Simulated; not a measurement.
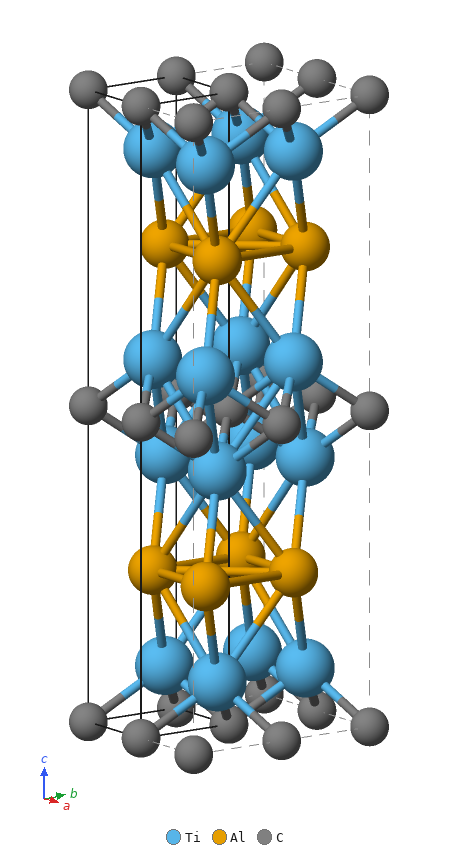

The figure gives a ball-and-stick picture of the atoms, viewed slightly off an axis. Solid lines give the conventional unit cell, repeated here 2×2×1 times.

Ti$_{2}$AlC, space group P6_3/mmc (No. 194), a = 3.07 Å, b = 3.07 Å, c = 13.74 Å, α = 90.00°, β = 90.00°, γ = 120.00°.

Method: DFT PBEsol, scalar-relativistic, plane waves, PAW; plane-wave cutoff 420 eV, a 12×12×4 k-point grid, Gaussian smearing of 0.1 eV, no spin polarisation.

Question: Metal or not?

Answer: No gap: in this calculation bands cross the Fermi level.

Question: Give the pressure and its sign.

Answer: The computed pressure is -4.3 GPa (stretched: it would shrink).

The structure comes from a structure listed in the Materials Project. Earlier steps of the study may have refined or changed the cell and positions. The program was used for an electronic-structure calculation on it.

At this level of theory the cell isn't at rest (stretched, at -4 GPa), so its distances can differ from those at equilibrium, the more so the softer the solid.

A run of the PBEsol single point behind this (8 atoms in its input) took 66 s of wall time on 2 threads of Arm Neoverse V1, with a peak memory of 0.74 GiB. Command: `dft run input.yaml --threads 2 --pin off --max-ram 5120MiB --backend cpu --events-out ev --progress --plain --runs-dir out`. The host was shared with other jobs. The program was a development build.
